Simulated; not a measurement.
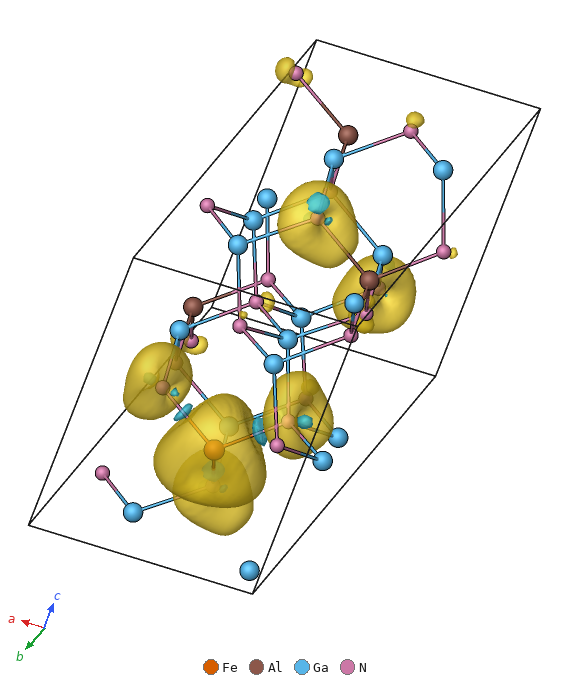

The picture shows: Al3Ga12FeN16 (cell charge +1, with a compensating background) (cell with a defect). Isosurfaces of the spin density at +0.015 (yellow) and −0.015 e/Å³ (cyan), seen at an oblique angle. Sticks mark near contacts.

Spin-polarised.

All numbers below come from DFT PBE, scalar-relativistic, plane waves, PAW.

In a PAW calculation such maps are meaningful between the atoms, not at the nuclei.

### Describe the spin distribution.

The spin density sits on Fe: +2.9 μB in one cell of 32 atoms, with smaller moments on other sites: N (up to +0.10 μB): a single local moment. The cell of the calculation (32 atoms) carries 4.0 μB of net spin moment.

Time and hardware: the PBE relaxation behind this (32 atoms in its input) took 1.9 min (wall time) on 4 threads of virtual AMD Turin (Zen 5), with a peak memory of 1.6 GiB. The host was shared, and the program was a development build.
